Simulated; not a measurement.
# Calculations on CuAu

### Scan

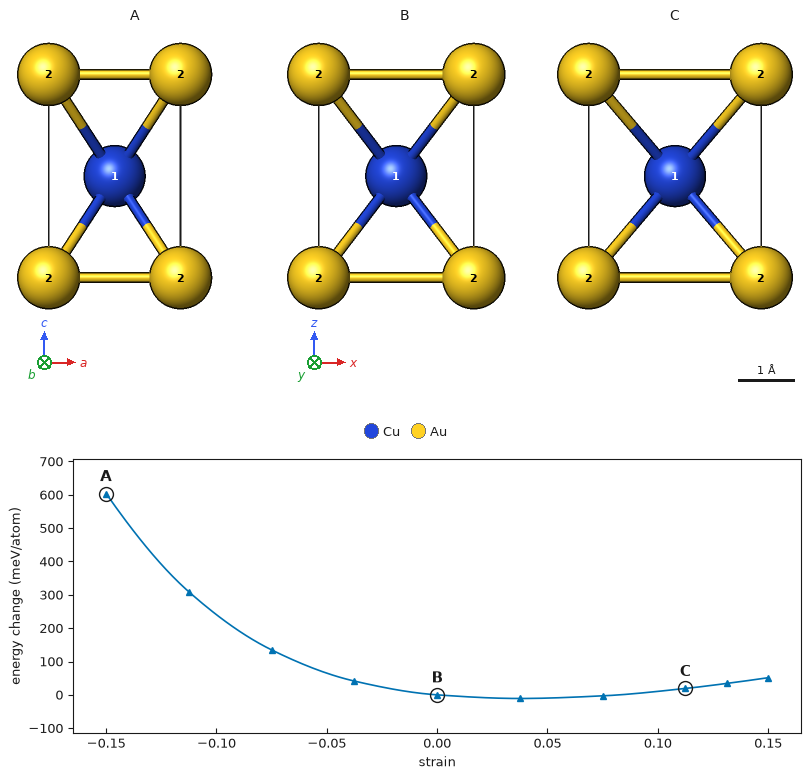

A scan of crystalline CuAu (P4/mmm): the cell is strained along x alone, with the atoms kept at their fractional coordinates. x, y and z are the Cartesian axes of the input. The lettered frames are marked on the plot. A ball-and-stick model of the cell of the calculation, seen along the b axis.

The calculation used DFT PBE, scalar-relativistic, plane waves, PAW. Set-up: plane-wave cutoff 420 eV; k-point mesh 18 × 18 × 14; occupations gaussian; smearing width 0.15 eV; no spin polarisation. Energies (free energies at the smearing named) are counted from the cell as listed in its source, which wasn't relaxed.

What does the scan show?

The lowest computed point lies at the strain 0.0375 (−11 meV/atom). The unrelaxed reference is under a pressure of 6.8 GPa, which tilts the curve. The distortion takes the space group from P4/mmm to Pmmm. At the strain −0.15 the cell of the drawing goes a 2.800 → 2.380 Å.

### Scan

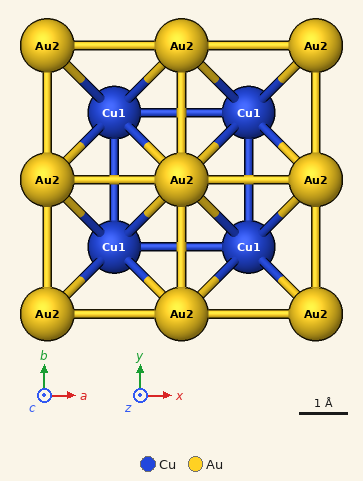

A crystal of CuAu (P4/mmm): the cell is strained equally along x and y and separately along z, with the atoms kept at their fractional coordinates. x, y and z are the Cartesian axes of the input. The picture shows the reference cell. A ball-and-stick model of the cell of the calculation, repeated 2 × 2 × 1 with one cell outlined, seen along the c axis.

Theory: DFT PBE, scalar-relativistic, plane waves, PAW. Set-up: plane-wave cutoff 420 eV; k-point mesh 18 × 18 × 14; occupations gaussian; smearing width 0.15 eV; no spin polarisation. Energies (free energies at the smearing named) are counted from the cell as listed in its source, which wasn't relaxed.

```
Cu Au
1.0
     2.80000    0.00000    0.00000
     0.00000    2.80000    0.00000
     0.00000    0.00000    3.67000
Cu Au
1 1
Direct
  0.50000 0.50000 0.50000
  0.00000 0.00000 0.00000
```

Predict the energy profile on a grid with rows −0.080, −0.040, 0.000, 0.040, 0.080 and columns −0.080, −0.040, 0.000, 0.040, 0.080 (strain along x and y; strain along z).

Rows: strain along x and y; columns: strain along z; values in meV/atom.

|  | −0.080 | −0.040 | 0.000 | 0.040 | 0.080 |
| --- | --- | --- | --- | --- | --- |
| −0.080 | 783 | 556 | 393 | 283 | 216 |
| −0.040 | 345 | 205 | 112 | 59 | 37 |
| 0.000 | 106 | 36 | 0 | −9 | 5 |
| 0.040 | 4 | −12 | −5 | 21 | 63 |
| 0.080 | −4 | 20 | 60 | 112 | 174 |

In pairs of (strain along x and y; strain along z): the lowest computed point lies at (0.040, −0.040) (−12 meV/atom), the highest at (−0.080, −0.080) (783 meV/atom). The valley is tilted: raising the in-plane strain is made harder by raising the strain along z (cross term 0.86 of the geometric mean of the two curvatures). Over the ranges scanned the energy rises more along the first axis, the in-plane strain. The pressure runs from −15.6 GPa at (0.080, 0.080) to 91.0 GPa at (−0.080, −0.080).

As a map, interpolated between the computed points (dots):

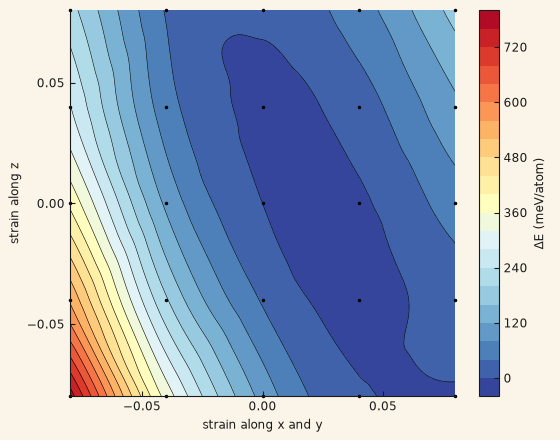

### Energy map

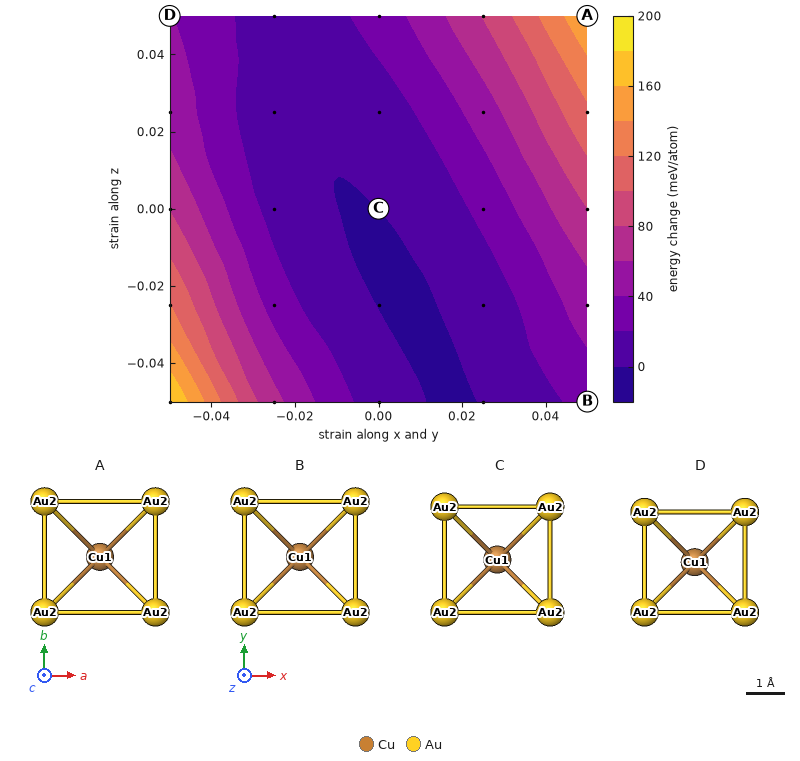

A scan of crystalline CuAu (P4/mmm): the cell is strained equally along x and y and separately along z, with the atoms kept at their fractional coordinates. x, y and z are the Cartesian axes of the input. The map is interpolated between the computed points (dots). The lettered frames are marked on it. A ball-and-stick model of the cell of the calculation, seen along the c axis.

Method: DFT PBEsol, scalar-relativistic, plane waves, PAW. Settings: plane-wave cutoff 420 eV; k-point mesh 18 × 18 × 14; occupations gaussian; smearing width 0.15 eV; no spin polarisation. Energies (free energies at the smearing named) are counted from the cell as listed in its source, which wasn't relaxed.

### Describe the energy landscape.

In pairs of (strain along x and y; strain along z): the lowest computed point lies at (0.000, −0.025) (−0.4 meV/atom), the highest at (−0.050, −0.050) (180.2 meV/atom). The valley is tilted: raising the in-plane strain is made harder by raising the strain along z (cross term 0.86 of the geometric mean of the two curvatures). Over the ranges scanned the energy rises more along the first axis, the in-plane strain. The pressure runs from −17.6 GPa at (0.050, 0.050) to 35.8 GPa at (−0.050, −0.050). The frames lie at A (0.050, 0.050): 157.4 meV/atom, B (0.050, −0.050): 26.2 meV/atom, C (0.000, 0.000): 0.0 meV/atom, D (−0.050, 0.050): 40.8 meV/atom.

Wall times with 2 atoms in the input, where recorded: PBEsol single point (25 runs), 12 to 20 s each; PBE single point (33 runs), 13 to 36 s each. They ran on one thread of various Arm Neoverse processors. Launch command: `dft run input.yaml --threads 1 --pin off --max-ram 2560MiB --backend cpu --events-out ev --progress --plain --runs-dir out`. This isn't a like-for-like benchmark. The hosts were shared, and the program was a development build.
